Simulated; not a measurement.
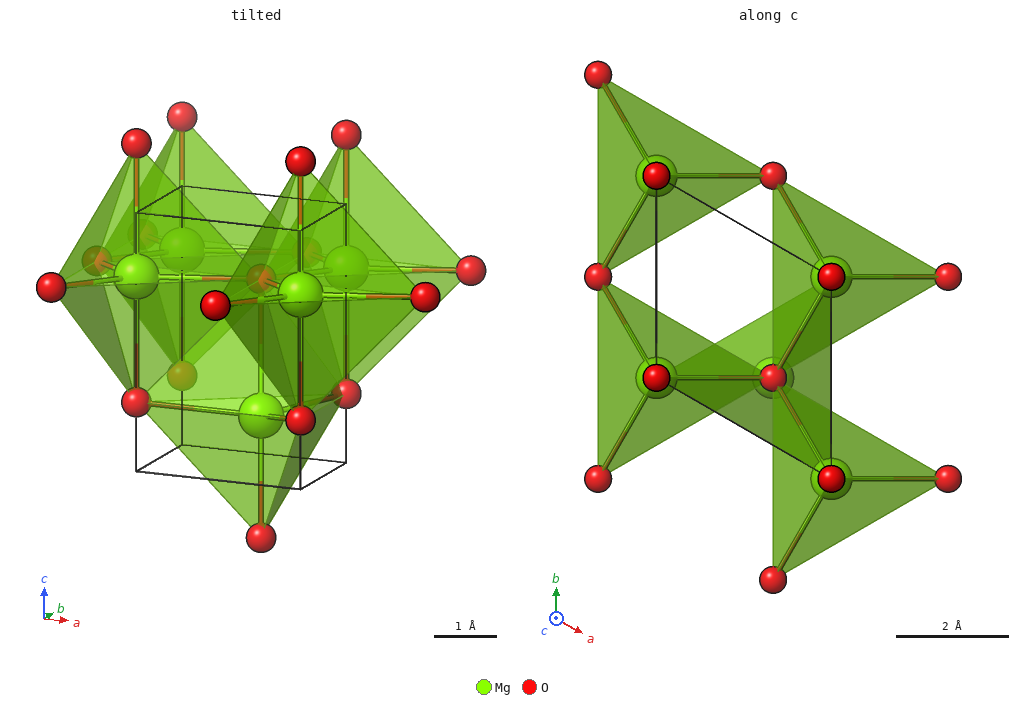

A polyhedral rendering, viewed slightly off an axis and along the c axis. Atoms at the boundary of the conventional unit cell (the box) are drawn once for each face, edge or corner they touch. Some neighbours outside the box are added.

Notes on the structure:

- Its composition is MgO.
- Space group: P3m1 (No. 156). Lattice: primitive hexagonal.
- In the cell are 2 Mg, 2 O, which makes 2 formula units.
- The polyhedra are MgO5 trigonal bipyramids; they share corners and edges.
- Around each Mg lie five O in a distorted trigonal bipyramidal arrangement at about 2.0 to 2.2 Å. O is surrounded by five Mg in a distorted trigonal bipyramidal arrangement at about 2.0 to 2.2 Å.
- The bonds build a three-dimensional framework.

Starting structure: a structure listed in the Materials Project. The cell was then strained or its atoms displaced on purpose. It was the input of a calculation with the program.

At this level of theory the cell isn't at rest (stretched, at -5 GPa and force components up to 1.1 eV/Å), so its distances can differ from those at equilibrium, the more so the softer the solid.

The PBE single point behind this (4 atoms in its input) took 3.2 s on one thread (processor not recorded). The program was a development build.
